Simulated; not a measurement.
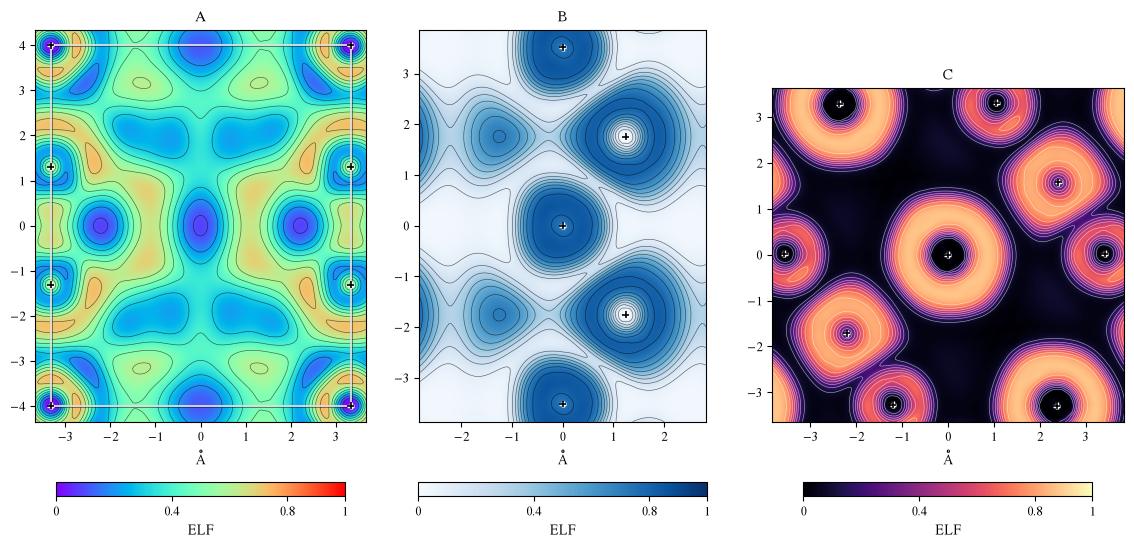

The ELF of 3 systems, each on a plane through atoms (crosses mark nuclei in the plane).

Theory: Kohn-Sham DFT of a periodic cell, r2SCAN, built-in PAW.

System 1: BaTiO₃, the (111) plane of the conventional cell. Space group Amm2.

```
Ba Ti O
1.0
     3.96329    0.00000    0.00000
     0.00000    5.71553    0.00000
     0.00000    0.00000    5.74863
Ba Ti O
2 2 6
Direct
  0.00000 0.00000 0.00843
  0.00000 0.50000 0.50843
  0.50000 0.50000 0.02392
  0.50000 0.00000 0.52392
  0.50000 0.74304 0.23708
  0.50000 0.24304 0.73708
  0.50000 0.25696 0.23708
  0.50000 0.75696 0.73708
  0.00000 0.00000 0.49038
  0.00000 0.50000 0.99038
```

System 2: Si₂W, the (110) plane of the conventional cell. Space group P6₂22; a cell that goes back to a database of computed crystals (as listed there, or changed since), not necessarily the ambient phase; computed pressure about −5 GPa in this cell.

```
CELL_PARAMETERS angstrom
4.61685 0.00000 0.00000
-2.30843 3.99831 0.00000
0.00000 0.00000 6.65322
ATOMIC_POSITIONS crystal
W 0.50000 0.00000 0.50000
W 0.50000 0.50000 0.83333
W 0.00000 0.50000 0.16667
Si 0.32725 0.16363 0.16667
Si 0.83637 0.16363 0.83333
Si 0.16363 0.32725 0.50000
Si 0.67275 0.83637 0.16667
Si 0.16363 0.83637 0.83333
Si 0.83637 0.67275 0.50000
```

System 3: HfN, the (110) plane of the conventional cell. Space group F-43m; a cell that goes back to a database of computed crystals (as listed there, or changed since), not necessarily the ambient phase; computed pressure about −9 GPa in this cell.

Q: Match each panel to its system.

A: Panel A is system 2, Si₂W: the plane holds W and Si. Si–Si (2.62 Å): the ELF peaks at about 0.65 between the atoms. Panel B is system 3, HfN: the plane holds Hf and N. Hf–N (2.15 Å): the ELF peaks at about 0.80 in the valence shell of N, 0.6 Å from its nucleus, and drops to about 0.20 between the two atoms (no localised pair shows between them). Panel C is system 1, BaTiO₃: the plane holds Ba, Ti and O. Ti–O (1.85 Å): the ELF peaks at about 0.80 in the valence shell of O, 0.6 Å from its nucleus, and is about 0.25 at the midpoint (no shared electron pair shows on this line).

Wall time of the runs: r2SCAN single point (2 atoms), 9 s on 2 threads of Intel Xeon at 2.5 GHz (Skylake/Cascade Lake); r2SCAN band structure (9 atoms), 71 s on 4 threads of Intel Xeon at 2.5 GHz (Skylake/Cascade Lake); r2SCAN cell relaxation (5 atoms), 3.5 min on one thread of Intel Xeon at 2.3 GHz. Launch command of the longest: `dft run input.yaml --threads 1 --pin off --max-ram 3584MiB --backend cpu --events-out ev --progress --plain --runs-dir out`. This isn't a like-for-like benchmark. The hosts were shared, so the times are rough. The program was a development build.
